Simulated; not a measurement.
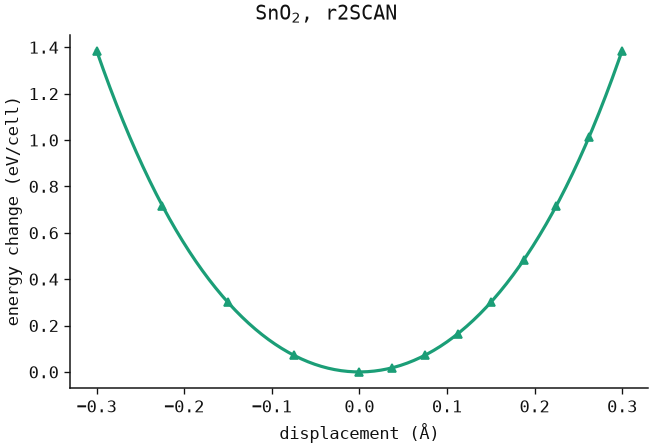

Plotted: energy change against displacement for SnO₂, space group P4_2/mnm (No. 136).

The given structure:
```yaml
crystal:
  lattice:
    - [4.73735, 0.00000, 0.00000]
    - [0.00000, 4.73735, 0.00000]
    - [0.00000, 0.00000, 3.18640]
  atoms:
    - { symbol: Sn, position: [0.00000, 0.00000, 0.00000] }
    - { symbol: Sn, position: [0.50000, 0.50000, 0.50000] }
    - { symbol: O, position: [0.30562, 0.30562, 0.00000] }
    - { symbol: O, position: [0.19438, 0.80562, 0.50000] }
    - { symbol: O, position: [0.69438, 0.69438, 0.00000] }
    - { symbol: O, position: [0.80562, 0.19438, 0.50000] }
```

How it was computed, with an electronic-structure code: one atom of a crystal moved along a line, all else fixed, by plane-wave density functional theory with PAW datasets, free energies less that of the undisturbed cell; scalar-relativistic. Level: r2SCAN, no spin polarisation.

| setting | value |
| --- | --- |
| wave cutoff | 500 eV |
| k mesh | 6×6×8 |
| occupations | Gaussian |
| smearing width | 0.05 eV |
| k shift | (0, 0, 0) (mesh steps) |
| start | as given |
| moved atom | 1 |
| direction | (0.7071, 0.7071, 0) (Cartesian unit vector) |

The points at displacement −0.225, −0.075, 0.15 and 0.3 follow from computed ones by symmetry.

### Does the undistorted structure sit at the bottom of the curve?

Yes: the energy rises on both sides of the starting structure, which is therefore a minimum along this path.

### What does the calculation give for the harmonic force constant k (E = k x²/2 near the start)?

25.3 eV/Å².

Caveats: reference crystal is not relaxed.

Timing: 9 of the runs behind this (r2SCAN single point; inputs of 6 atoms) took 8.9 to 25 s of wall time each (median 18 s), on 2 threads of Arm Neoverse V1. Launch command: `dft run input.yaml --threads 2 --pin off --max-ram 5120MiB --backend cpu --events-out ev --progress --plain --runs-dir out`. The hosts were shared, so the times are rough. The program was a development build.
